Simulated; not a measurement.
# Calculations on ZnNi

**1. Relaxation**

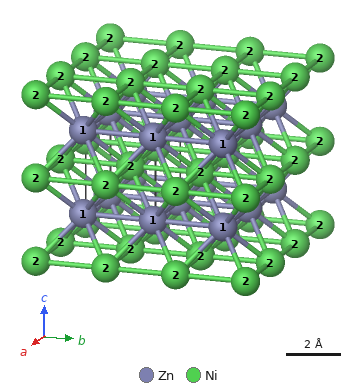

Crystalline ZnNi (set up in P4/mmm), before the relaxation. A ball-and-stick model of the cell of the calculation, repeated 3 × 3 × 2 with one cell outlined, seen slightly off an axis.

Method: DFT PBE, scalar-relativistic, plane waves, PAW.

The input:
```yaml
crystal:
  lattice:
    - [2.7541809127, 0.0, 0.0]
    - [0.0, 2.7541809127, 0.0]
    - [0.0, 0.0, 3.214]
  atoms:
    - { symbol: Zn, position: [0.5, 0.5, 0.5] }
    - { symbol: Ni, position: [0.0, 0.0, 0.0] }
basis:
  ecutwfc: 420
kpoints:
  mp_grid: { grid: [16, 16, 14] }
hamiltonian:
  xc: pbe
scf:
  occupations: { method: gaussian, width: 0.1 }
output:
  forces: true
  stress: true
  eigenvalues: true
relax:
  adjacent_minimum: "off"
  f_tol: 0.005
  max_steps: 80
  cell: { stress_tol: 0.05 }
```

Command:
```bash
dft run input.yaml --threads 1 --pin off --max-ram 1331MiB --backend cpu --events-out ev --progress --plain --runs-dir out
```

What does the optimiser find from here?

The atoms keep their places relative to the cell (all moves are under 0.005 Å). The drawn cell changes as follows: a = b 2.754 → 2.713 Å (−1.5 %), c 3.214 → 3.280 Å (+2.0 %); the volume changes by −1.0 %. Some distances before and after: Ni2–Ni2 2.754 → 2.713 Å, Zn1–Zn1 2.754 → 2.713 Å. The space group stays P4/mmm (No. 123). After 4 accepted moves (5 points after the start) the energy has fallen by 1.8 meV per atom. All forces vanish by symmetry, so only the cell relaxes. Pressure: −1.40 GPa at the start and 0.00 GPa at the end. The SCF was repeated once at an unchanged geometry on a basis and grid sized afresh for the cell, which shifted the energy by 0.1 meV per atom at most.

After the run, drawn alike:

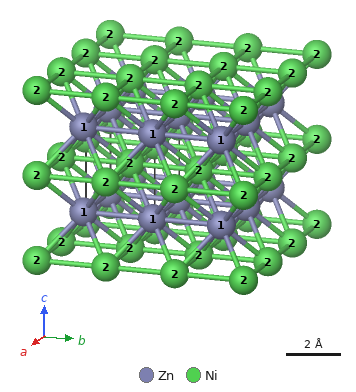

**2. Relaxation**

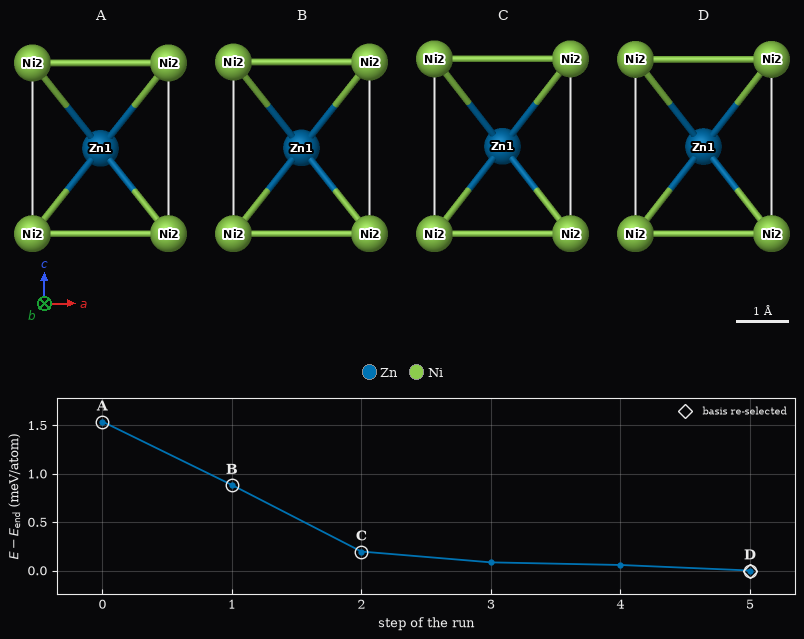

Frames of a relaxation of a crystal of ZnNi (set up in Pmmm), marked on the history of the run. Style: ball-and-stick. Shown: the cell of the calculation, along the b axis.

Case: uniaxial strain along a of -3.0 %; b, c and atoms relaxed.

The calculation used DFT PBE, scalar-relativistic, plane waves, PAW. (plane-wave cutoff 420 eV; k-point mesh 16 × 16 × 12; occupations gaussian; smearing width 0.1 eV; no spin polarisation; cell relaxed at fixed a, angles; force threshold 0.008 eV/Å; at most 40 steps)

What happens along the run?

The atoms keep their places relative to the cell (all moves are under 0.005 Å). Cell: a unchanged at 2.632 Å, b 2.734 → 2.697 Å (−1.3 %), c 3.304 → 3.373 Å (+2.1 %). Volume +0.7 %. Among the contacts that change: Ni2–Ni2 2.734 → 2.697 Å, Zn1–Zn1 2.734 → 2.697 Å, Zn1–Ni2 2.516 → 2.529 Å. The energy falls by 1.5 meV per atom in 4 accepted moves (5 points after the start). All forces vanish by symmetry, so only the cell relaxes. Pressure: 2.54 GPa at the start and 1.40 GPa at the end. The SCF was repeated once at an unchanged geometry on a basis and grid sized afresh for the cell, which shifted the energy by 0.1 meV per atom at most. Energy changes below include the shifts from bases selected anew. From step 0 to 1: volume +0.2 %, energy −0.7 meV per atom. From step 1 to 2: volume +0.2 %, energy −0.7 meV per atom. From step 2 to 5: volume +0.3 %, energy −0.2 meV per atom.

```json
{"step": "0", "E − E(0), meV/atom": "0.00", "pressure, GPa": "2.54", "volume, Å³/atom": "11.888", "note": ""}
{"step": "1", "E − E(0), meV/atom": "-0.65", "pressure, GPa": "2.15", "volume, Å³/atom": "11.916", "note": ""}
{"step": "2", "E − E(0), meV/atom": "-1.34", "pressure, GPa": "1.79", "volume, Å³/atom": "11.942", "note": ""}
{"step": "3", "E − E(0), meV/atom": "-1.45", "pressure, GPa": "1.21", "volume, Å³/atom": "11.988", "note": ""}
{"step": "4", "E − E(0), meV/atom": "-1.48", "pressure, GPa": "1.41", "volume, Å³/atom": "11.972", "note": ""}
{"step": "5", "E − E(0), meV/atom": "-1.54", "pressure, GPa": "1.40", "volume, Å³/atom": "11.972", "note": "same geometry, new basis"}
```

**3. Series**

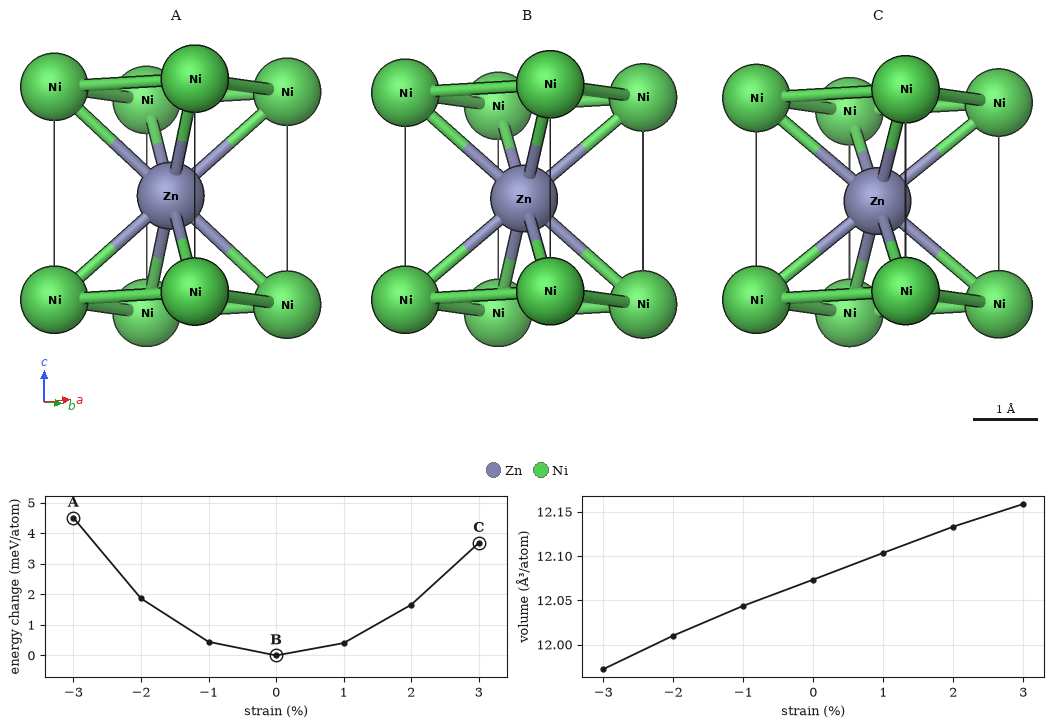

Members of a series of calculations on solid ZnNi (set up in P4/mmm), marked on the first curve. The picture is a ball-and-stick view of the cell of the calculation, seen from a free direction.

These are results of DFT PBE, scalar-relativistic, plane waves, PAW, not measurements. Set-up: plane-wave cutoff 420 eV; k-point mesh 16 × 16 × 12; occupations gaussian; smearing width 0.1 eV; no spin polarisation.

Q: Describe the series.

A: Uniaxial strain along a; b, c and atoms relaxed. A (strain −3.0 %): energy change 4.5 meV/atom, volume 11.97 Å³ per atom. B (strain 0.0 %): energy change 0.0 meV/atom, volume 12.07 Å³ per atom. C (strain 3.0 %): energy change 3.7 meV/atom, volume 12.16 Å³ per atom. The rest compares A with C. The drawn cell changes as follows: a 2.632 → 2.795 Å (+6.2 %), b 2.697 → 2.723 Å (+0.9 %), c 3.373 → 3.196 Å (−5.3 %); the volume changes by +1.6 %. Among the bonded contacts that change: Ni–Ni 2.632 → 2.795 Å, Zn–Zn 2.632 → 2.795 Å, Zn–Zn 2.697 → 2.723 Å.

Wall times with 2 atoms in the input, where recorded: PBE single point, 7.3 s; PBE cell relaxation (6 runs), 80 to 85 s each. They ran on one thread (processor not recorded). Each time covers all that its run computed. The program was a development build.
